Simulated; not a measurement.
Start from this file.

```cif
data_structure
_symmetry_space_group_name_H-M 'P 1'
_symmetry_Int_Tables_number 1
_cell_length_a 3.1720
_cell_length_b 3.1720
_cell_length_c 5.1929
_cell_angle_alpha 90.000
_cell_angle_beta 90.000
_cell_angle_gamma 120.000
_cell_volume 45.25
loop_
_atom_site_label
_atom_site_type_symbol
_atom_site_fract_x
_atom_site_fract_y
_atom_site_fract_z
_atom_site_occupancy
Li1 Li 0.33333 0.66667 0.25000 1
Li2 Li 0.66667 0.33333 0.75000 1
```

**Before looking at a picture, describe the arrangement of atoms.**

The element is lithium. Space group P6_3/mmc (No. 194), lattice primitive hexagonal. It adopts the structure known as hexagonal close-packed (Mg type). The cell holds two atoms. About every Li there are twelve Li in an anticuboctahedral arrangement at 3.17 to 3.18 Å. The bonds build a three-dimensional framework.

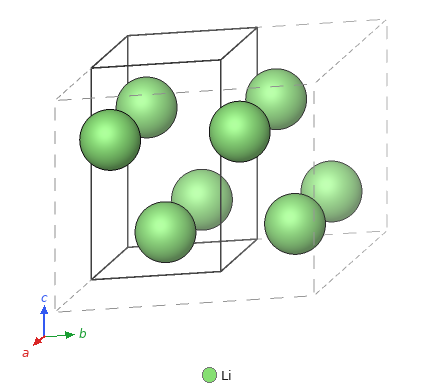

This spheres-only model is shown slightly off an axis. The picture spans 2×2×1 cells, one conventional unit cell being drawn with solid lines. Colours: lithium green.

Starting structure: a measured structure from the Crystallography Open Database. The cell was then strained or its atoms displaced on purpose. The program was used for an electronic-structure calculation on it.

The run behind this (2 atoms in its input) needed 2.4 s of wall time on one thread (processor not recorded). The program was a development build.
